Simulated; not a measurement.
## Electronic structure of AlSb in real space

```xyz
8
Lattice="6.2217 0.0000 0.0000 0.0000 0.0000 -6.2217 0.0000 6.2217 0.0000" Properties=species:S:1:pos:R:3 pbc="T T T"
Sb    3.1109    0.0000   -3.1109
Sb    0.0000    3.1109   -3.1109
Sb    0.0000    0.0000    0.0000
Sb    3.1109    3.1109    0.0000
Al    1.5554    1.5554   -4.6663
Al    4.6663    4.6663   -4.6663
Al    4.6663    1.5554   -1.5554
Al    1.5554    4.6663   -1.5554
```

Space group F-43m.

Theory: the program Kohn-Sham DFT of a periodic cell, BPBE, built-in PAW.

Core electrons are frozen (PAW), and the valence fields are smoothed inside the atomic spheres.

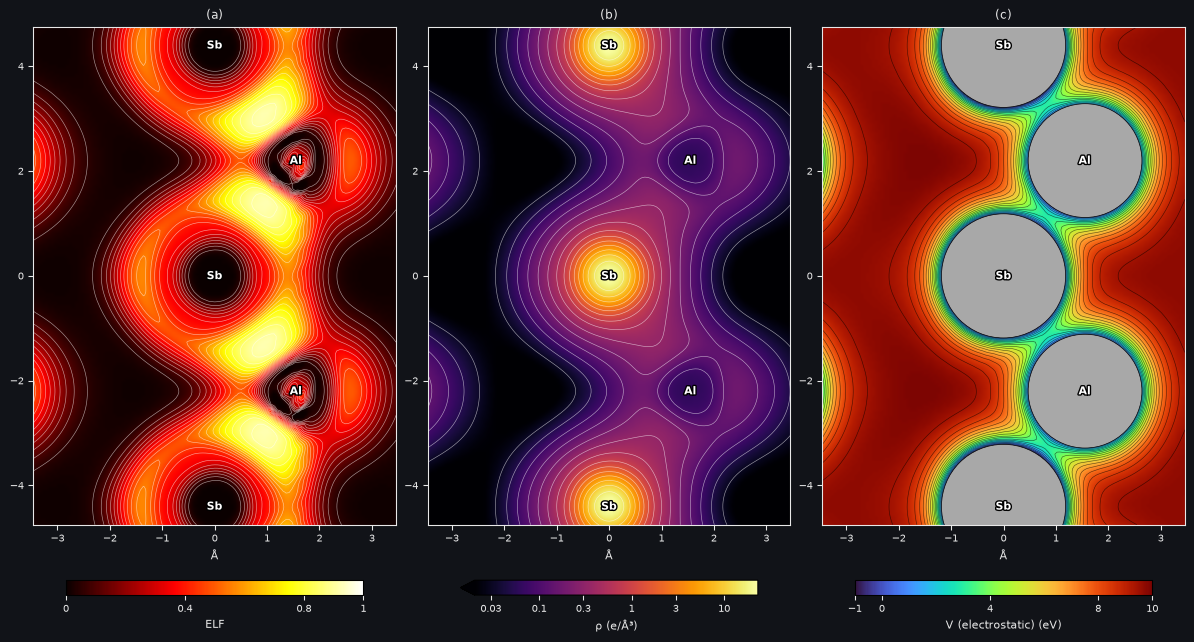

Figure 1. (a) electron localisation function; (b) valence electron density; (c) electrostatic potential (local pseudopotential plus Hartree) felt by an electron on the (110) plane of the conventional cell. Grey discs cover the atomic cores in the potential map.

**Describe what can be read from this map.**

The section cuts through Sb and Al sites.
Al–Sb (2.69 Å): ρ is about 0.4 e/Å³ halfway; the ELF peaks at about 0.90 between the atoms (localised, covalent bonding).
Between the atoms the lowest density in this plane is 0.01 e/Å³.
Outside the cores the potential energy rises away from the atoms and is highest about 2.7 Å from the nearest atoms; its zero is arbitrary.

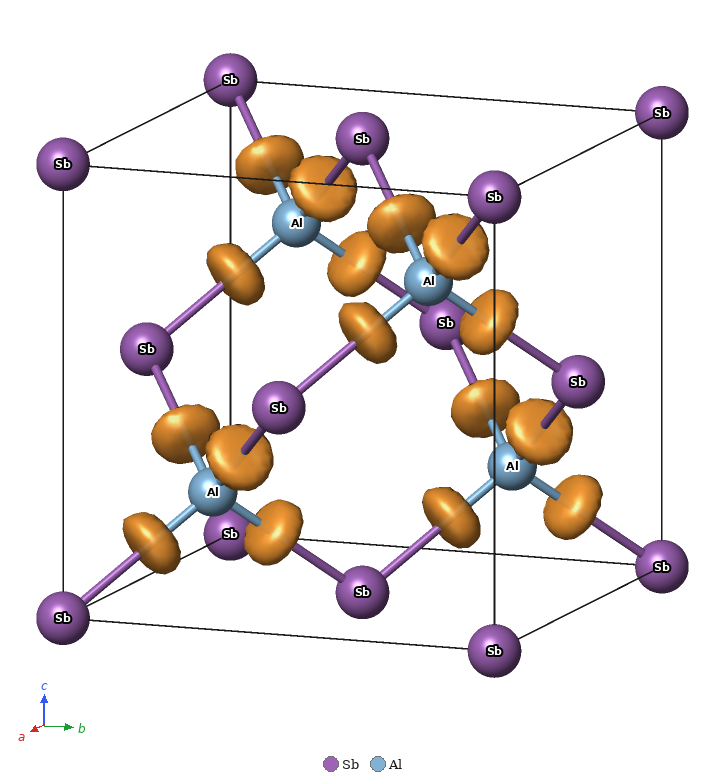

Figure 2. Isosurface of the ELF at 0.85 (orange), seen slightly off an axis. Core shells and regions of very low density are left out. Sticks mark near contacts.

**Describe the localisation domains.**

The ELF exceeds this value in 16 regions between bonded Al–Sb atoms (shared pairs), counted in one cell of 8 atoms. Any copies at cell faces, edges or corners count once.

**Does the calculation give a band gap?**

It is gapped, with a Kohn–Sham gap of 1.3 eV on the k-point mesh, an upper bound to the gap of this method.

The BPBE cell relaxation behind this (2 atoms in its input) took 5.5 s on 2 threads of Arm Neoverse V1, with a peak memory of 0.34 GiB. The command was `dft run input.yaml --threads 2 --pin off --max-ram 5120MiB --backend cpu --events-out ev --progress --plain --runs-dir out`. The host was shared, so the time is rough. The program was a development build.
